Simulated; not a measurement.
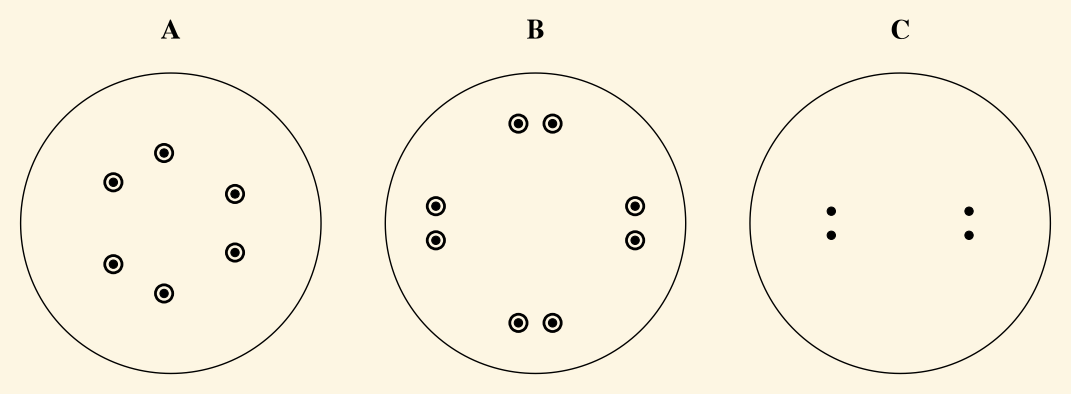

Stereographic projection: filled dots lie in the upper hemisphere, open rings in the lower. Each shows the poles of one general form. The c axis points at the viewer. Computed from the symmetry of the structures below (computed or model cells, partly hypothetical).

Match each stereogram to its crystal.
1. SrO2, No. 139, I4/mmm
2. GaAs, No. 25, Pmm2
3. NbN, No. 187, P-6m2

Answer. A is 3 (point group -6m2); B is 1 (point group 4/mmm); C is 2 (point group mm2).

Time and hardware: 3 timed runs behind this (inputs of 2 to 3 atoms) took 6.4 to 43 s of wall time each, on one thread (processor not recorded). The program was a development build.
